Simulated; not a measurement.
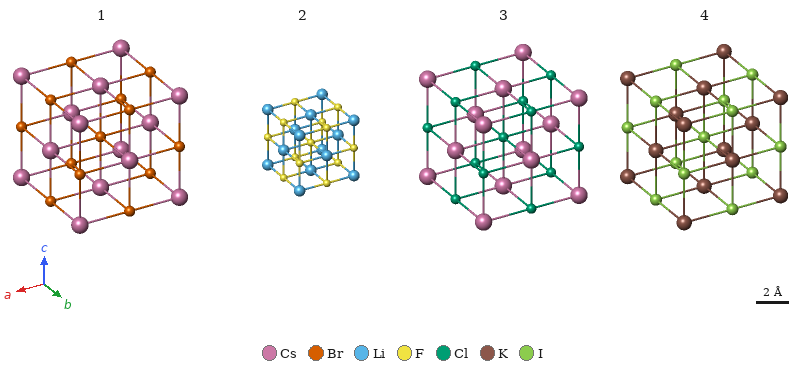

One structure type (space group Fm-3m for the parent) with different elements on its sites, each relaxed in cell and atoms to zero pressure (within 0.1 GPa). A ball-and-stick model of the conventional cell (4 times the calculation's cell), seen from a free direction. Lengths and directions refer to the drawn axes.

Theory: DFT r2SCAN, scalar-relativistic, plane waves, PAW. (plane-wave cutoff 500 eV; occupations gaussian; smearing width 0.02 eV; no spin polarisation) The k-mesh is chosen for each cell (6×6×6, 10×10×10).

Q: Give the formulas, and rank the crystals by volume per atom, smallest first.

A: 2 = LiF (7.9 Å³), 3 = CsCl (43.1 Å³), 4 = KI (44.4 Å³), 1 = CsBr (48.9 Å³).

Cost: 4 of the runs behind this (r2SCAN cell relaxation; inputs of 2 atoms) took 1.6 to 8 s of wall time each, on one thread (processor not recorded). The program was a development build.
